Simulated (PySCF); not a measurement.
**Energy of Te along an even scaling of the cell**

System: Te (1 atom in the cell).
Method: Kohn-Sham DFT of a periodic cell in Gaussian orbitals, PBE, DZVP-MOLOPT-SR/GTH-PBE, no spin polarisation (PySCF 2.14.0).

The 7 runs differ only in the geometry, by an even scaling of the cell at fixed fractional positions. The structure derives from a Materials Project entry.

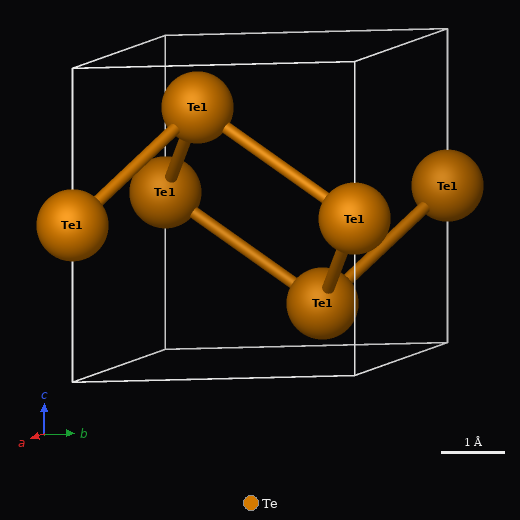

Figure 1. The structure of run 4 (ball-and-stick view of the cell 3 times as large as that of the calculation, set on its symmetry axes, seen slightly off an axis; atoms are numbered from 1 in the order of the input).

**Input of run 4**
```python
import json
import numpy as np
from pyscf.pbc import gto, scf, dft, df

cell = gto.Cell()
cell.a = '''
  2.3059043427    1.3313144930    1.6909537039
 -2.3059043427    1.3313144930    1.6909537039
  0.0000000000   -2.6626289860    1.6909537039'''
cell.atom = '''
Te   0.0000000000    0.0000000000    2.5364305558'''
cell.unit = 'A'
cell.basis = 'DZVP-MOLOPT-SR-GTH-q6'
cell.pseudo = 'GTH-PBE-q6'
cell.ke_cutoff = 50  # hartree
cell.exp_to_discard = 0.02
cell.precision = 1e-08
cell.space_group_symmetry = True
cell.symmorphic = False
cell.max_memory = 2940  # MB
cell.verbose = 4
cell.build()

res = {}
kpts = cell.make_kpts([9, 9, 9], space_group_symmetry=True, time_reversal_symmetry=True)
cell.space_group_symmetry = False  # the mesh holds the operations; no search on the supercells of the integral code
mf = dft.KRKS(cell, kpts, xc='pbe')
mf = mf.multigrid_numint()
mf = mf.smearing(sigma=0.00183747, method='fermi')  # hartree
mf.conv_tol = 1e-07
mf.max_cycle = 60

mf.kernel()
res.update(converged=bool(mf.converged), e_tot=mf.e_tot, nelec=cell.nelectron, nao=cell.nao, mesh=list(map(int, cell.mesh)), a=cell.lattice_vectors().tolist(), coords=cell.atom_coords().tolist(),
           mo_energy=[np.real(x).tolist() for x in mf.mo_energy], mo_occ=[np.real(x).tolist() for x in mf.mo_occ])
res.update(e_free=mf.e_free, e_zero=mf.e_zero)
res.update(kpts=kpts.kpts_scaled_ibz.tolist(), weights=kpts.weights_ibz.tolist())
res['parts'] = {k: float(np.real(v)) for k, v in mf.scf_summary.items() if np.isscalar(v)}
json.dump(res, open('results.json', 'w'))
if not mf.converged:
    raise SystemExit('SCF not converged')

print('levels (eV)')
for i, kp in enumerate(res['kpts'][:40]):
    print('k %7.4f %7.4f %7.4f  ' % tuple(kp), ' '.join('%.3f' % (x * 27.211386) for x in res['mo_energy'][i][:8]))

mf = mf.to_khf()  # unfold to the whole mesh
kpts = mf.kpts
# Mulliken populations
dm, s = np.asarray(mf.make_rdm1()), np.asarray(mf.get_ovlp())
sites = cell.aoslice_by_atom()[:, 2:]
tot = np.einsum('kij,kji->i', dm, s).real / len(kpts)
res['mulliken'] = [cell.atom_charge(i) - tot[a0:a1].sum() for i, (a0, a1) in enumerate(sites)]
print('Mulliken charges', np.round(res['mulliken'], 5))

# density of states, Gaussians of 0.15 eV
e = np.asarray(mf.mo_energy).real.reshape(1, -1) * 27.211386
ef = mf.get_fermi()
ef = np.max(ef) * 27.211386
x = np.arange(-15, 10.01, 0.1) + round(ef, 1)
dos = np.exp(-((x[:, None, None] - e) / 0.15) ** 2 / 2).sum(-1).T / (0.15 * np.sqrt(2 * np.pi) * len(kpts)) * 2
res.update(dos_e=x.tolist(), dos=dos.tolist())
for a, b in zip(x[::5], dos.T[::5]):
    print('%8.2f' % a, ' '.join('%9.4f' % y for y in b))

# density on a uniform mesh
grids = dft.gen_grid.UniformGrids(cell)
grids.mesh = [17, 17, 17]
grids.build()
ni = dft.numint.KNumInt()
rho = [ni.get_rho(cell, x, grids, kpts) for x in [dm]]
np.save('rho.npy', np.reshape(rho, (-1, *grids.mesh)))
res['done'] = True
json.dump(res, open('results.json', 'w'))
```

Command:
```bash
OMP_NUM_THREADS=2 python -u run.py > log
```

Lattice vectors (Å) and fractional positions of run 4:
```
   2.305904    1.331314    1.690954
  -2.305904    1.331314    1.690954
   0.000000   -2.662629    1.690954
Te  0.500000  0.500000  0.500000
```

Run 6 has the same physical settings and fractional positions; its lattice vectors (Å) are:
```
   2.336249    1.348834    1.713206
  -2.336249    1.348834    1.713206
   0.000000   -2.697668    1.713206
```

**Results, with one run withheld**

```tsv
run	volume per atom (Å³)	free energy per atom, from the lowest run given (meV)
1	29.277	94.72
2	29.900	65.00
3	30.523	41.62
4	31.146	23.97
5	31.769	11.49
6	32.392	?
7	33.015	0.00
```

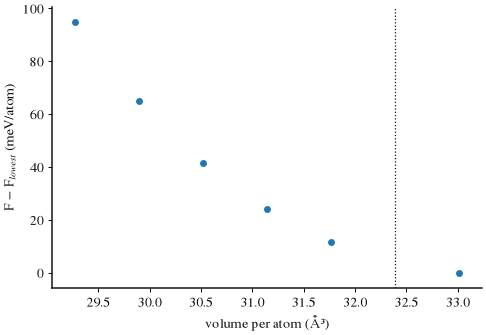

Figure 2. Free energy per atom of the runs given; the dotted line marks run 6.

What should run 6 give?

A cubic polynomial in V^(−2/3) (the Birch–Murnaghan form), fitted to the 6 runs given, misses them by at most 0.01 meV per atom. With x = V^(−2/3) − 0.10156 Å⁻², it reads F = 30.38 + 12513 x + 1.2868e+06 x² + 2.9031e+06 x³ (meV per atom). At run 6 it gives 3.64 meV per atom, and the run itself gives 3.66. The fit has no minimum inside this range.

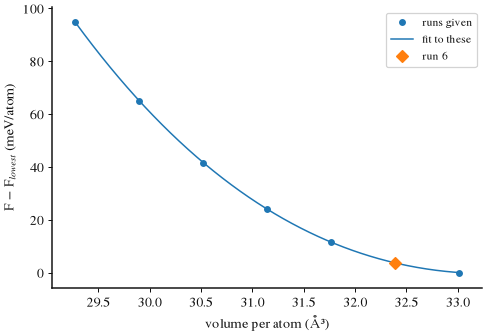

Figure 3. The fit and the withheld run.

**Output, shortened to warnings, some set-up lines, iterations and results (run 6)**
```
k-points in IBZ                         weights
[...]
cycle= 1 E= -8.15843551473562  delta_E= -0.019  |g|= 0.181  |ddm|= 17.6
cycle= 2 E= -8.15893300208852  delta_E= -0.000497  |g|= 0.0343  |ddm|= 1.85
cycle= 3 E= -8.15895196861148  delta_E= -1.9e-05  |g|= 0.000311  |ddm|= 0.294
cycle= 4 E= -8.15895192228336  delta_E= 4.63e-08  |g|= 4.11e-05  |ddm|= 0.00519
    sigma = 0.00183747  Optimized mu = 0.247943959342  entropy = 0.103115329505
nelec by numeric integration = 6.000000000007272
    Total E(T) = -8.15895192910137  Free energy = -8.15914140042588  E0 = -8.15904666476363
Extra cycle  E= -8.15895192910137  delta_E= -6.82e-09  |g|= 8.16e-06  |ddm|= 0.000748
converged SCF energy = -8.15895192910137
levels (eV)
k  0.0000  0.0000  0.0000   -6.868 7.726 8.218 8.218 13.422 13.422 22.956 26.038
k  0.5556  0.0000 -0.0000   -5.218 0.876 9.087 9.433 14.726 18.133 19.399 19.490
k  0.5556  0.4444 -0.0000   -3.576 2.161 2.780 10.390 10.760 17.937 20.069 21.011
k  0.5556  0.5556 -0.0000   -3.537 2.074 2.716 10.388 10.887 17.963 20.070 21.110
k  0.5556  0.5556  0.4444   -1.849 3.533 3.644 4.393 12.033 12.062 13.391 31.209
k  0.5556  0.5556  0.5556   -1.782 3.498 3.498 4.418 12.131 12.131 13.359 31.401
k  0.6667  0.0000  0.0000   -5.725 2.125 8.756 9.095 14.460 17.628 19.240 20.409
k  0.6667  0.3333  0.0000   -4.652 3.325 3.471 9.768 12.697 16.901 20.820 21.147
k  0.6667  0.4444  0.0000   -4.108 2.033 3.763 10.083 11.850 17.359 20.131 21.404
k  0.6667  0.4444  0.4444   -2.418 3.139 3.707 5.237 12.017 13.171 14.188 27.267
k  0.6667  0.5556  0.0000   -4.033 1.874 3.586 10.083 12.175 17.475 20.192 21.504
k  0.6667  0.5556  0.3333   -2.959 2.914 4.725 4.928 12.857 13.645 14.781 26.065
k  0.6667  0.5556  0.4444   -2.390 3.177 3.726 5.099 11.899 13.251 14.352 27.466
k  0.6667  0.5556  0.5556   -2.291 3.065 3.629 5.028 12.000 13.437 14.266 27.724
k  0.6667  0.6667  0.0000   -4.505 2.876 3.171 9.767 13.516 17.247 20.925 21.304
k  0.6667  0.6667  0.3333   -3.482 4.005 4.368 4.644 13.825 13.932 15.479 25.706
k  0.6667  0.6667  0.4444   -2.907 3.199 4.354 4.819 12.966 13.023 15.588 26.393
k  0.6667  0.6667  0.5556   -2.769 2.903 4.250 4.765 13.228 13.288 15.280 26.643
k  0.6667  0.6667  0.6667   -3.216 3.787 3.787 4.401 14.539 14.680 14.680 26.474
k  0.7778  0.0000 -0.0000   -6.315 4.154 8.332 8.661 14.000 16.316 19.108 22.192
k  0.7778  0.2222 -0.0000   -5.816 4.815 4.996 8.935 14.872 16.527 19.619 21.526
k  0.7778  0.3333 -0.0000   -5.234 2.830 5.460 9.357 14.358 16.302 20.562 20.803
k  0.7778  0.3333  0.3333   -4.060 3.485 3.794 6.717 14.284 15.861 16.448 21.708
k  0.7778  0.4444 -0.0000   -4.698 1.486 5.748 9.682 13.869 16.510 19.708 21.512
k  0.7778  0.4444  0.3333   -3.549 2.395 4.194 6.946 12.873 15.325 16.599 22.299
k  0.7778  0.4444  0.4444   -3.021 2.620 3.224 7.202 11.547 15.283 16.182 23.023
k  0.7778  0.5556 -0.0000   -4.632 1.351 5.511 9.682 14.238 16.701 19.713 22.244
k  0.7778  0.5556  0.2222   -4.147 1.892 6.070 6.547 14.355 15.597 18.179 20.903
k  0.7778  0.5556  0.3333   -3.562 2.427 4.414 6.699 12.523 15.695 16.650 22.531
[...]
```

Cost: 7 timed runs behind this needed 44 to 74 s of wall time each (median 59 s), on 2 threads of Intel Xeon at 2.5 GHz (Skylake/Cascade Lake). The hosts were shared, so the times are rough.
